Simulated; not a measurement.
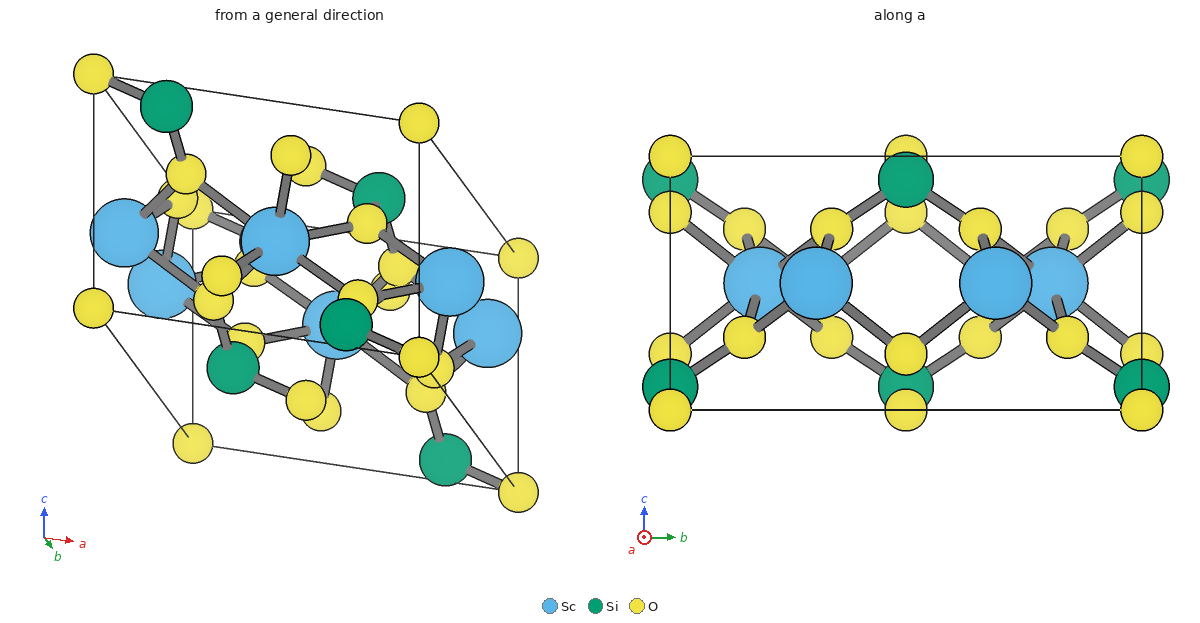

We look at a ball-and-stick model of the crystal from a general direction and along the a axis. One conventional unit cell is framed, with atoms on its boundary repeated.

Cell parameters: a = 6.514 Å, b = 8.499 Å, c = 4.688 Å, α = 90.00°, β = 102.80°, γ = 90.00°.

Bonds are drawn for O–Sc up to 2.63 Å, O–Si up to 2.05 Å (cut-off distances).

**What composition does the cell have?**

Sc2Si2O7. The cell holds 4 Sc, 4 Si, 14 O, counting shared atoms by their share.

**Identify the Bravais lattice.**

Base-centred monoclinic.

**Describe the environment of the Sc atoms.**

Each Sc has six O at about 2.1 to 2.2 Å.

**Is the bonded network molecular, chain-like, layered or three-dimensional?**

The bonds build a three-dimensional framework.

The initial geometry was a structure as deposited in the Crystallography Open Database. Earlier steps of the study may have refined or changed the cell and positions. A calculation with the program used it as input.

Run time: the run behind this (11 atoms in its input) took 3.5 min on 4 threads of Arm Neoverse V1, with a peak memory of 2.3 GiB. The host was shared, so the time is rough. The program was a development build.
